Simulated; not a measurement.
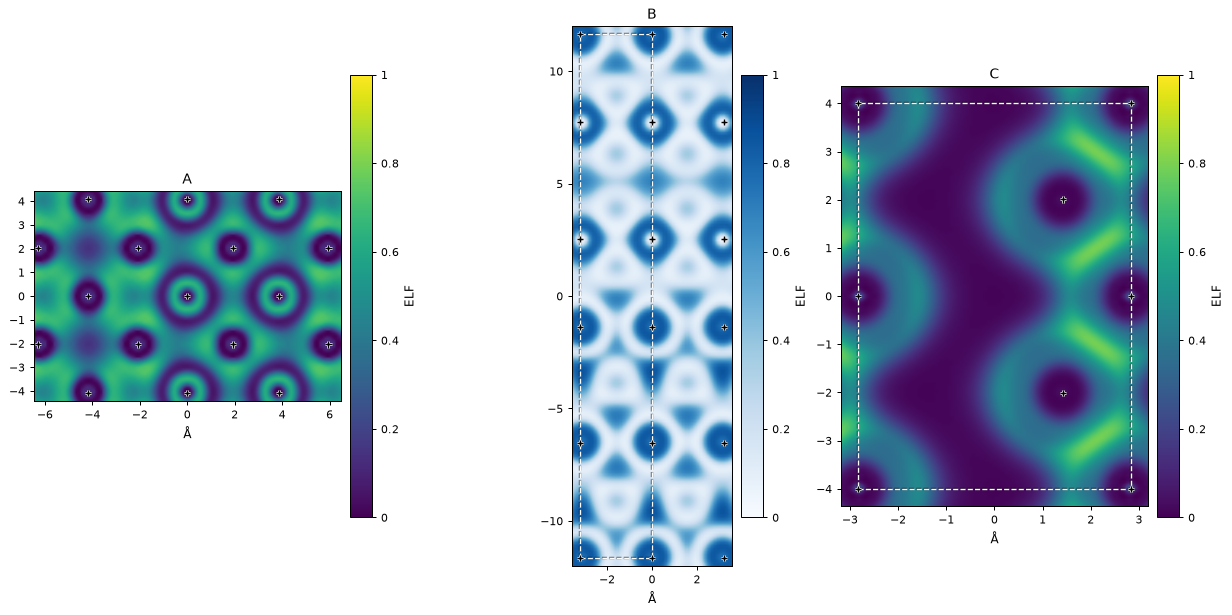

The electron localisation function of 3 systems, each on a plane through atoms (crosses mark nuclei in the plane).

All numbers below come from DFT r2SCAN, scalar-relativistic, plane waves, PAW.

System 1: Ge, the (011) plane of the conventional cell. Space group Fd-3m; a cell that goes back to a database of computed crystals (as listed there, or changed since), not necessarily the ambient phase.

```yaml
crystal:
  lattice:
    - [5.67485, 0.00000, 0.00000]
    - [0.00000, 5.67485, 0.00000]
    - [0.00000, 0.00000, 5.67485]
  atoms:
    - { symbol: Ge, position: [0.00000, 0.00000, 0.00000] }
    - { symbol: Ge, position: [0.50000, 0.50000, 0.00000] }
    - { symbol: Ge, position: [0.50000, 0.00000, 0.50000] }
    - { symbol: Ge, position: [0.00000, 0.50000, 0.50000] }
    - { symbol: Ge, position: [0.25000, 0.25000, 0.25000] }
    - { symbol: Ge, position: [0.75000, 0.75000, 0.25000] }
    - { symbol: Ge, position: [0.75000, 0.25000, 0.75000] }
    - { symbol: Ge, position: [0.25000, 0.75000, 0.75000] }
```

System 2: TiAl₂, the (100) plane of the conventional cell. Space group Cmmm; changed on purpose from its base cell (uniaxial strain along a, b, c and atoms relaxed: -6.0 %); computed pressure about 4 GPa in this cell; computed without spin polarisation.

```yaml
crystal:
  lattice:
    - [3.67855, 0.00000, 0.00000]
    - [0.00000, 12.24359, 0.00000]
    - [0.00000, 0.00000, 4.07749]
  atoms:
    - { symbol: Ti, position: [0.50000, 0.84228, 0.00000] }
    - { symbol: Ti, position: [0.00000, 0.65772, 0.00000] }
    - { symbol: Ti, position: [0.00000, 0.34228, 0.00000] }
    - { symbol: Ti, position: [0.50000, 0.15772, 0.00000] }
    - { symbol: Al, position: [0.00000, 0.00000, 0.00000] }
    - { symbol: Al, position: [0.50000, 0.67171, 0.50000] }
    - { symbol: Al, position: [0.00000, 0.82829, 0.50000] }
    - { symbol: Al, position: [0.50000, 0.00000, 0.50000] }
    - { symbol: Al, position: [0.50000, 0.50000, 0.00000] }
    - { symbol: Al, position: [0.00000, 0.17171, 0.50000] }
    - { symbol: Al, position: [0.50000, 0.32829, 0.50000] }
    - { symbol: Al, position: [0.00000, 0.50000, 0.50000] }
```

System 3: Hf₃N₂, the (010) plane of the conventional cell. Space group R-3m; a cell that goes back to a database of computed crystals (as listed there, or changed since), not necessarily the ambient phase.

```
Hf N
1.0
     3.20880    0.00000    0.00000
    -1.60440    2.77890    0.00000
     0.00000    0.00000   23.31457
Hf N
9 6
Cartesian
  1.6044 0.9263 2.6338
  0.0000 1.8526 10.4055
  0.0000 0.0000 18.1770
  0.0000 0.0000 5.1376
  1.6044 0.9263 12.9090
  0.0000 1.8526 20.6807
  0.0000 0.0000 0.0000
  1.6044 0.9263 7.7714
  0.0000 1.8526 15.5431
  0.0000 1.8526 6.4992
  0.0000 0.0000 14.2706
  1.6044 0.9263 22.0421
  0.0000 1.8526 1.2725
  0.0000 0.0000 9.0440
  1.6044 0.9263 16.8154
```

Question: Match each panel to its system.

Answer: Panel A is system 2, TiAl₂: the plane holds Ti and Al. Panel B is system 3, Hf₃N₂: the plane holds Hf and N. Panel C is system 1, Ge: the plane holds Ge. Ge–Ge (2.46 Å): the ELF peaks at about 0.80 between the atoms: a shared electron pair.

Cost: of two of the runs behind this (r2SCAN cell relaxation; inputs of 2 to 12 atoms), the shorter took 10 s of wall time and the longer 2.7 min, on one thread of AMD EPYC 9R45 (Zen 5) or Intel Xeon Platinum 8488C (Sapphire Rapids). Launch command: `dft run input.yaml --threads 1 --pin off --max-ram 2560MiB --backend cpu --events-out ev --progress --plain --runs-dir out`. The hosts were shared, and the program was a development build.
